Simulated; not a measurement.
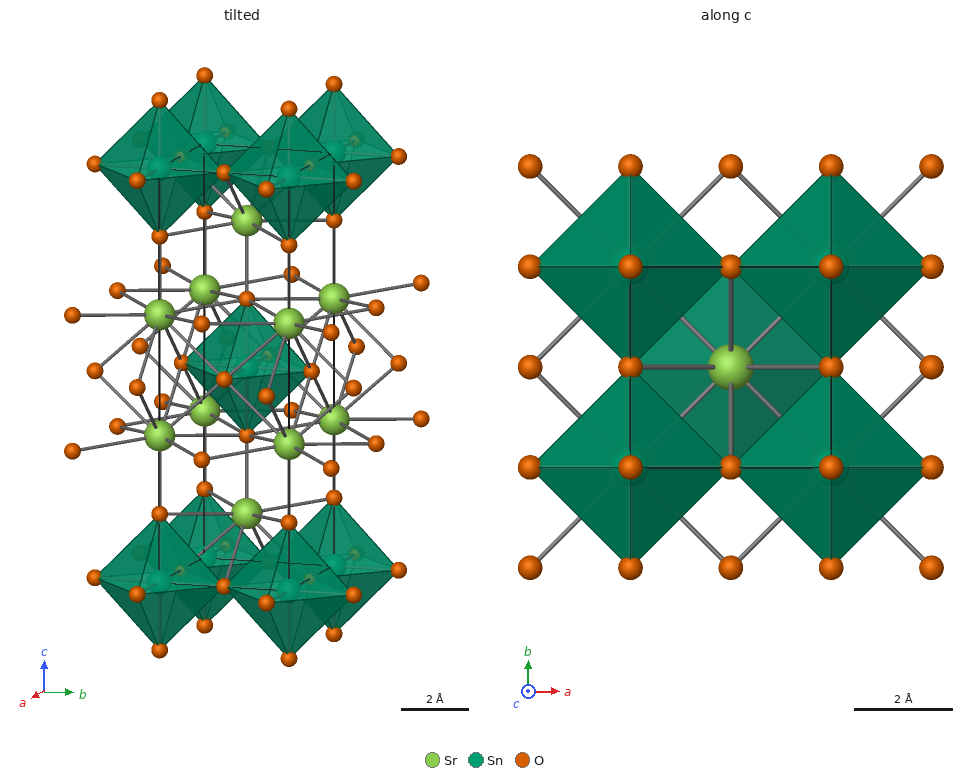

An orthographic polyhedral view of the structure, slightly off an axis and along the c axis. The conventional unit cell is drawn as a box. Some neighbours outside the box are added.

Sr$_{2}$SnO$_{4}$, K₂NiF₄ type, space group I4/mmm (No. 139), a = 4.114 Å, b = 4.114 Å, c = 12.665 Å, α = 90.00°, β = 90.00°, γ = 90.00°. The initial geometry was a structure as deposited in the Crystallography Open Database. Earlier steps of the study may have refined or changed the cell and positions. The program was used for an electronic-structure calculation on it.

This one geometry was computed with an electronic-structure code (DFT, plane waves, PAW) at three levels of theory: PBE, r2SCAN and LDA.

**Which level gives the highest pressure at this volume, and what does that say about its equilibrium volume?**

Highest: PBE (0.0 GPa), which points to the largest equilibrium volume. Lowest, with the smallest volume: LDA (-8.3 GPa). Levels within 0.5 GPa of each other can't be told apart.

**How does the band gap change with the level of theory?**

LDA: a gap of 2.46 eV, indirect; PBE: a gap of 2.61 eV, indirect; r2SCAN: a gap of 3.23 eV, indirect.

**Collect the results in a table.**

| level | cutoff (eV) | k-mesh of the run's cell | gap (eV) | pressure (GPa) |
| --- | --- | --- | --- | --- |
| PBE | 420 | 8×8×8 | 2.61 | 0.0 |
| r2SCAN | 500 | 8×8×8 | 3.23 | -4.0 |
| LDA | 420 | 8×8×8 | 2.46 | -8.3 |

Gaps are taken on the k-mesh, the band path or extra points of each run.

Wall times with 7 atoms in the input: LDA single point, 2 min; PBE single point, 2.3 min; r2SCAN single point, 2.6 min. They ran on one thread of Intel Xeon at 2.7 GHz. Launch command: `dft run input.yaml --threads 1 --pin off --max-ram 2560MiB --backend cpu --events-out ev --progress --plain --runs-dir out`. Each time covers all that its run computed. The hosts were shared, and the program was a development build.
